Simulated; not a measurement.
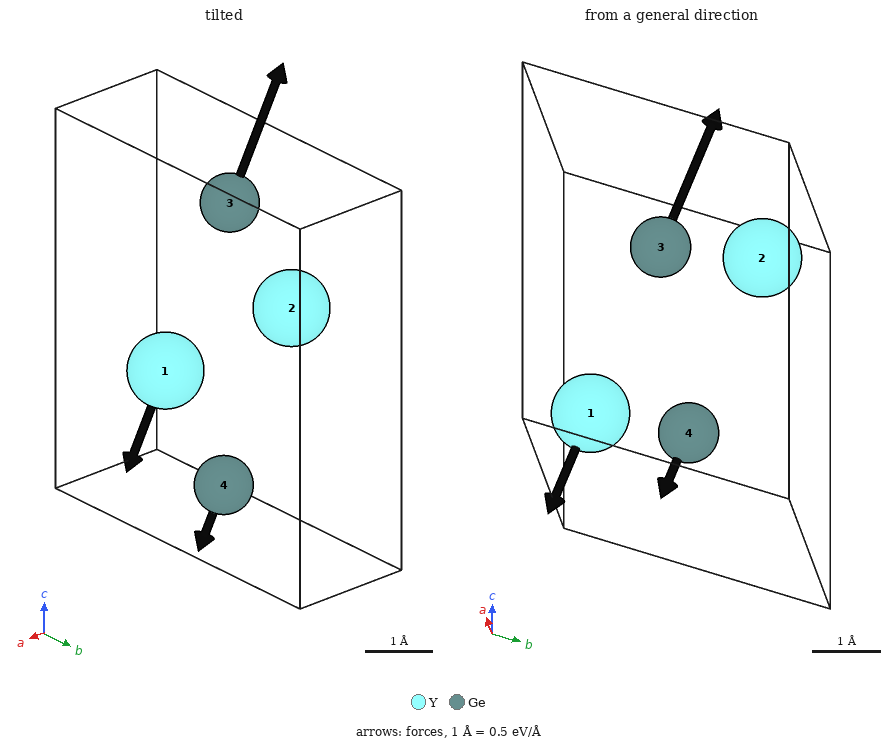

Shown here is a spheres-only view of the crystal, taken slightly off an axis and from a general direction. One cell (the run's own, in a reduced setting) is framed, with atoms on its boundary repeated. The arrows are the computed forces on the atoms.

System: YGe. Results below were computed with an electronic-structure code, DFT PBEsol, scalar-relativistic, plane waves, PAW; the settings were a kinetic-energy cutoff of 420 eV, k-points about 0.16 Å⁻¹ apart, Gaussian smearing of 0.1 eV, no spin polarisation.

### Are the atoms in equilibrium?

No. The atoms still feel forces of up to about 0.97 eV/Å, far above a usual threshold of 0.01 to 0.03 eV/Å.

### Which atom is pushed hardest?

Ge3, about 0.97 eV/Å.

The structure was taken from a structure listed in the Materials Project. The cell was then strained or its atoms displaced on purpose. It was run through an electronic-structure code as a DFT input.

Time and hardware: the PBEsol single point behind this (4 atoms in its input) took 1.8 min on one thread (processor not recorded). The command was `dft run input.yaml --threads 1 --pin off --max-ram 1331MiB --backend cpu --events-out ev --progress --plain --runs-dir out`. The program was a development build.
